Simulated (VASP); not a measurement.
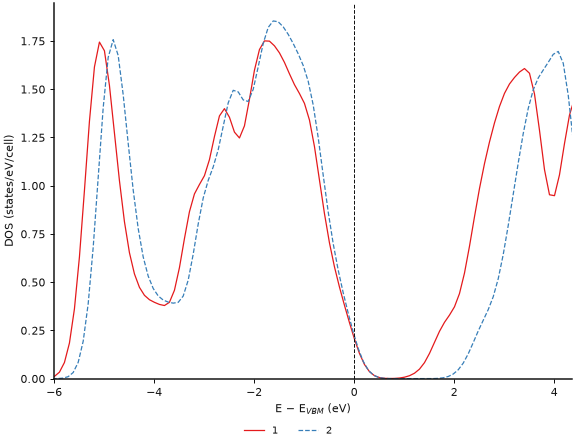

Total densities of states of zincblende AlAs, space group F-43m, 2 atoms in the primitive cell (cubic a = 5.682 Å), by two methods on the same cell. The DOS curves are built from the levels of the k mesh with Gaussians 0.55 eV wide, which also blur the band edges; ripples of that width can come from the mesh. Each is counted from its own valence-band top.

Q: Which curve is which? The methods: TB-mBJ, LDA.

A: 1 is LDA; 2 is TB-mBJ. LDA gives a gap of 1.36 eV and TB-mBJ gives a gap of 2.18 eV.

Settings. LDA: VASP PAW LDA potentials, release 64 (Al, As), no spin polarisation, no spin-orbit coupling, 8×8×8 k mesh, 520 eV cutoff, Gaussian smearing of 0.03 eV (VASP 6.6.1). TB-mBJ: VASP PAW PBE potentials, release 64 (Al, As), no spin polarisation, no spin-orbit coupling, 8×8×8 k mesh, 520 eV cutoff, Gaussian smearing of 0.03 eV (VASP).

Gaps are the smallest over all k points computed. Spin-orbit coupling is left out, which matters for As. The cell was derived from a database entry in an earlier step, so it needn't be the measured one. LDA, GGA and most meta-GGA functionals understate gaps. TB-mBJ: the PAW data sets were made with another functional. TB-mBJ: this is a model potential built to give gaps, with no total energy.

Wall-clock times with 2 atoms in the input: LDA band structure, 43 s; TB-mBJ band structure, 84 s. They ran on one MPI rank of AMD EPYC 9R45 (Zen 5). Launch command: `mpirun -np 1 vasp_std > vasp.out`. Each time covers all that its run computed. The hosts were shared with other jobs.
